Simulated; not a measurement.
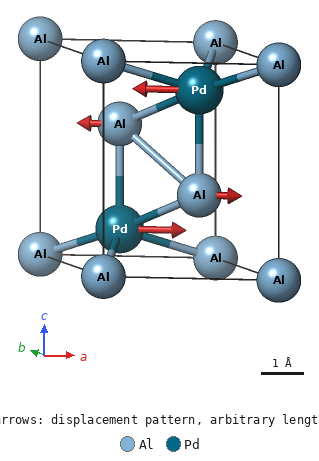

The lowest optical mode of crystalline Al3Pd2, space group P-3m1 (No. 164), at the zone centre. Displacements are drawn as red arrows; their common scale and sign are arbitrary. The picture is a ball-and-stick view of the cell of the calculation, seen slightly off an axis.

The calculation used DFT PBE, scalar-relativistic, plane waves, PAW.

The input:
```yaml
crystal:
  lattice:
    - [4.2492063746, 2.9e-09, 0.0]
    - [-2.1246031898, 3.6799206649, 0.0]
    - [0.0, 0.0, 5.201942949]
  atoms:
    - { symbol: Al, position: [0.0, 0.0, 0.0] }
    - { symbol: Al, position: [0.3333333333, 0.6666666667, 0.6452224351] }
    - { symbol: Al, position: [0.6666666667, 0.3333333333, 0.3547775649] }
    - { symbol: Pd, position: [0.3333333333, 0.6666666667, 0.1575540716] }
    - { symbol: Pd, position: [0.6666666667, 0.3333333333, 0.8424459284] }
basis:
  ecutwfc: 420
kpoints:
  mp_grid: { grid: [12, 12, 8] }
hamiltonian:
  xc: pbe
scf:
  occupations: { method: fermi_dirac, width: 0.15 }
output:
  eigenvalues: true
phonons:
  method: dfpt
  eigenvectors: true
  qmesh: [2, 2, 1]
  temperatures: { t_max: 1000, t_step: 100 }
  qpath:
    path:
      - [[0.0, 0.0, 0.0], [0.5, 0.0, 0.0], [0.33333333, 0.33333333, 0.0], [0.0, 0.0, 0.0], [0.0, 0.0, 0.5], [0.5, 0.0, 0.5], [0.33333333, 0.33333333, 0.5], [0.0, 0.0, 0.5]]
      - [[0.5, 0.0, 0.5], [0.5, 0.0, 0.0]]
      - [[0.33333333, 0.33333333, 0.5], [0.33333333, 0.33333333, 0.0]]
    npoints: 8
```

Launched with:
```bash
dft run input.yaml --threads 1 --pin off --max-ram 2560MiB --backend cpu --events-out ev --progress --plain --runs-dir out
```

The frequencies depend somewhat on the k-mesh and the smearing.

> Is this crystal at a minimum with respect to the drawn distortion?

Yes: this softest mode has a real frequency, and so have all others here. That speaks for this wave vector alone: the rest of the zone isn't judged here. This is the E_g mode (doubly degenerate; one member of the set is drawn) at 4.10 THz, the lowest optical level, Raman-active by symmetry. The Al (1a) atoms stay at rest; atoms of one kind move against one another, with no net shift of any sublattice; the kinetic energy is shared as Pd 93 %, Al 7 %.

The PBE phonon run behind this took 18 min on one thread of Arm Neoverse V1, with a peak memory of 1.6 GiB. The host was shared with other jobs. The program was a development build.
